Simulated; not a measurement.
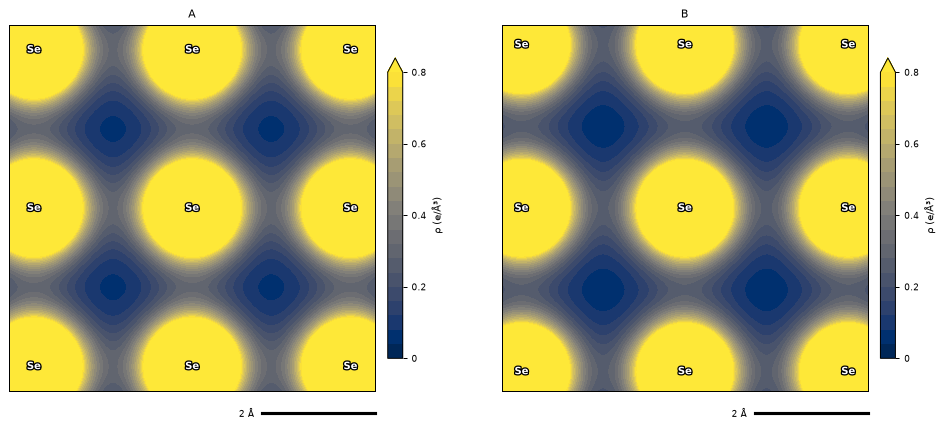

Se. The valence charge density (pseudo) of two cells that differ in size, on the (100) plane of each (indices in the axes of the calculation cell), at one length scale and on one colour scale: B has 24.2 Å³ an atom and A 22.0.

The calculation used DFT PBE, scalar-relativistic, plane waves, PAW.

The density is the valence pseudo-density of a PAW calculation; it isn't the true density close to the nuclei.

> What changes from the larger cell to the smaller?

From the larger cell to the smaller, the shortest Se–Se contact goes from 2.89 to 2.80 Å, and the density at its midpoint from 0.27 to 0.31 e/Å³; the pressure goes from −4.1 to 2.1 GPa.

Of two timed runs behind this (PBE single point), the shorter needed 4.8 s of wall time and the longer 5.2 s, on one thread (processor not recorded). The program was a development build.
